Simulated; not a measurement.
System: TaNi3.

```cif
data_structure
_symmetry_space_group_name_H-M 'P 1'
_symmetry_Int_Tables_number 1
_cell_length_a 3.2894
_cell_length_b 3.2894
_cell_length_c 6.7614
_cell_angle_alpha 90.000
_cell_angle_beta 90.000
_cell_angle_gamma 90.107
_cell_volume 73.16
loop_
_atom_site_label
_atom_site_type_symbol
_atom_site_fract_x
_atom_site_fract_y
_atom_site_fract_z
_atom_site_occupancy
Ta1 Ta 0.00000 0.00000 0.00000 1
Ta2 Ta 0.50000 0.50000 0.50000 1
Ni1 Ni 0.50000 0.50000 0.00000 1
Ni2 Ni 0.00000 0.00000 0.50000 1
Ni3 Ni 0.00000 0.50000 0.25000 1
Ni4 Ni 0.50000 0.00000 0.75000 1
Ni5 Ni 0.50000 0.00000 0.25000 1
Ni6 Ni 0.00000 0.50000 0.75000 1
```

Space group Fmmm; a cell that goes back to a database of computed crystals (as listed there, or changed since), not necessarily the ambient phase; computed pressure about 105 GPa in this cell; the program warned that a starting moment wasn't kept; spin-polarised, but the moments vanished.

These are results of DFT, LDA, PAW with the program's default frozen-core files, scalar-relativistic, not measurements.

What will maps of the valence pseudo-density and electron localisation function show?

Answer. Ni–Ni (2.32 Å): ρ at the midpoint is about 0.49 e/Å³; the ELF is about 0.30 at the midpoint; no shared electron pair shows on this line.
Ta–Ni (2.32 Å): ρ at the midpoint is about 0.55 e/Å³; the ELF is about 0.20 at the midpoint: no shared electron pair shows on this line.

Does the calculation give a band gap?

Answer. It is metallic or semimetallic at this level of theory: no gap opens.

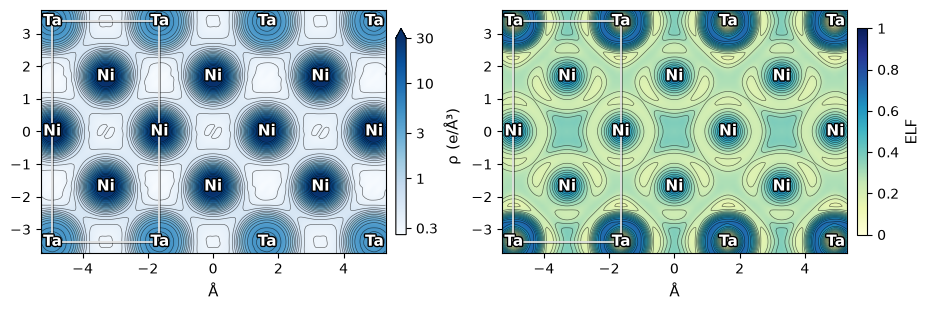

Computed valence pseudo-density and electron localisation function on the (100) plane of the standardised cell, in this order. 

The density is the valence pseudo-density of a PAW calculation; it isn't the true density close to the nuclei.

The run behind this (4 atoms in its input) needed 22 s on 2 threads of Arm Neoverse V1, with a peak memory of 0.56 GiB. Command: `dft run input.yaml --threads 2 --pin off --max-ram 6144MiB --backend cpu --events-out ev --progress --plain --runs-dir out`. The host was shared, and the program was a development build.
